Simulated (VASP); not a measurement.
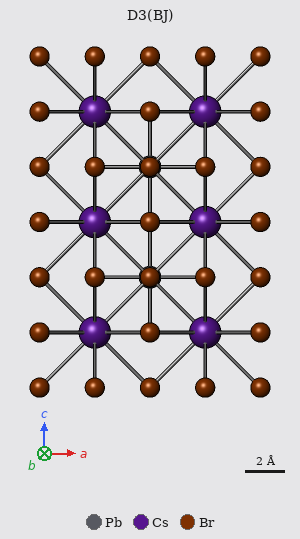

A crystal of CsPbBr3 (set up in Pm-3m), relaxed (cell and atoms) with several dispersion corrections. The picture shows the result with D3(BJ). The picture is a ball-and-stick view of the cell of the calculation, repeated 1 × 1 × 2 with one cell outlined, seen along the b axis.

Computed with VASP 6.6.1: PBEsol, VASP PAW PBE potentials, recommended. (plane-wave cutoff 600 eV; k-point mesh 4 × 4 × 4; occupations fermi-dirac; smearing width 0.05 eV; no spin polarisation)

| dispersion correction | volume (Å³/atom) | a (Å) |
| --- | --- | --- |
| D3(BJ) | 39.205 | 5.809 |
| D3 | 39.541 | 5.826 |
| D4 | 39.871 | 5.842 |
| none | 40.720 | 5.883 |
| rVV10 | ? | ? |

Q: Fill in the missing row.

A: With rVV10 the volume falls between D4 (39.871) and none (40.720). The calculation gives 40.198 Å³/atom (a = 5.858 Å). In order of volume: D3(BJ) < D3 < D4 < rVV10 < none; the spread is 3.9 %.

Time and hardware: 5 timed runs behind this (inputs of 5 atoms) took 3 to 6.7 min of wall time each (median 3.1 min), on one MPI rank of AMD EPYC 7R43 (Zen 3). The hosts were shared with other jobs, which can slow a run.
